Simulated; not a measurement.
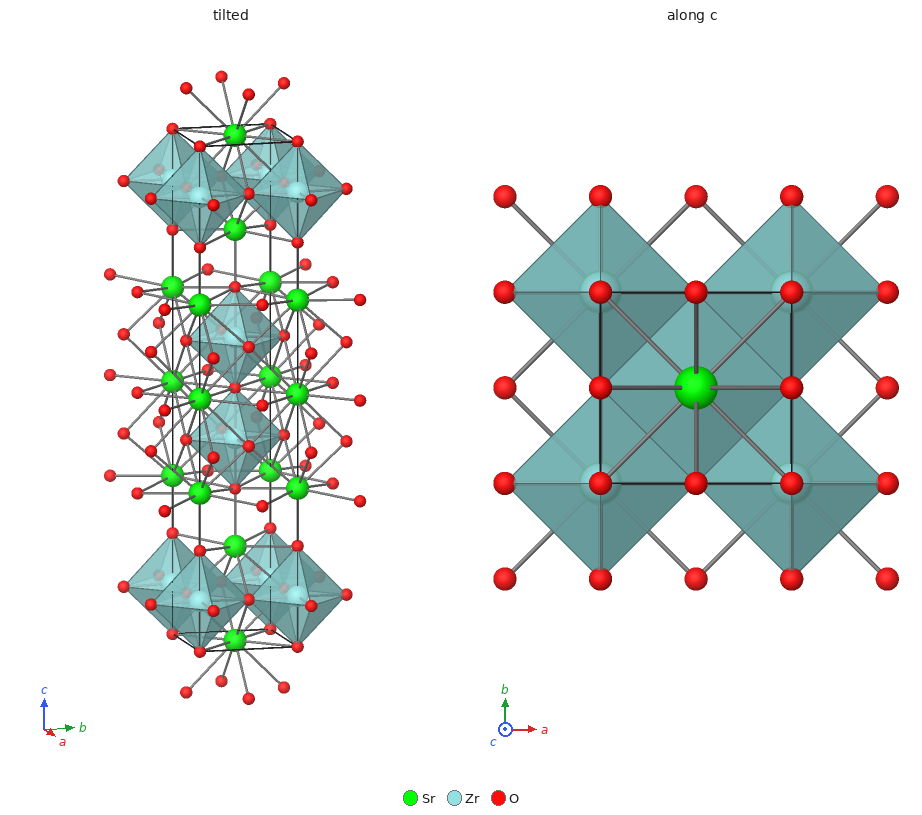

This polyhedral model is shown slightly off an axis and along the c axis. The wireframe shows the conventional unit cell. Some neighbours outside the box are added.

Sr₃Zr₂O₇, space group I4/mmm (No. 139), a = 4.138 Å, b = 4.138 Å, c = 20.957 Å, α = 90.00°, β = 90.00°, γ = 90.00°. The structure was taken from a structure listed in the Materials Project. Earlier steps of the study, as a rule a relaxation of our own, may have changed the cell and positions, so they can lie some per cent off the listed ones. A calculation with the program used it as input.

This one geometry was computed with an electronic-structure code (DFT, plane waves, PAW) at five levels of theory: PBE with spin-orbit coupling, r2SCAN, PBE, HSE06 and PBE0. It was relaxed beforehand with r2SCAN.

Which level gives the highest pressure at this volume, and what does that say about its equilibrium volume?

Answer. Highest: PBE with spin-orbit coupling (2.6 GPa) and PBE (2.6 GPa), which points to the largest equilibrium volume. Lowest, with the smallest volume: HSE06 (-1.0 GPa) and PBE0 (-1.1 GPa). Levels within 0.5 GPa of each other can't be told apart.

How does the band gap change with the level of theory?

Answer. PBE with spin-orbit coupling: a gap of 3.26 eV, indirect; PBE: a gap of 3.26 eV, indirect; r2SCAN: a gap of 3.79 eV, indirect; HSE06: a gap of 4.75 eV, indirect; PBE0: a gap of 5.50 eV, indirect.

Collect the results in a table.

Answer.
| level | cutoff (eV) | k-mesh of the run's cell | gap (eV) | pressure (GPa) |
| --- | --- | --- | --- | --- |
| PBE with spin-orbit coupling | 420 | 8×8×8 | 3.26 | 2.6 |
| r2SCAN | 500 | 8×8×8 | 3.79 | 0.0 |
| PBE | 420 | 8×8×8 | 3.26 | 2.6 |
| HSE06 | 420 | 6×6×6 | 4.75 | -1.0 |
| PBE0 | 420 | 6×6×6 | 5.50 | -1.1 |

Gaps are taken on the k-mesh, the band path or extra points of each run.

Cost: 5 timed runs behind this (inputs of 12 atoms) took 9.3 s to 5.4 min of wall time each (median 22 s), on one NVIDIA H100 GPU, with 2 threads of AMD EPYC 7R13 (Zen 3). For example: PBE band structure, 9.3 s; r2SCAN single point, 11 s; PBE0 single point, 4.2 min; HSE06 single point, 5.4 min. The times give a sense of scale, and aren't a controlled comparison. The hosts were shared, and the program was a development build.
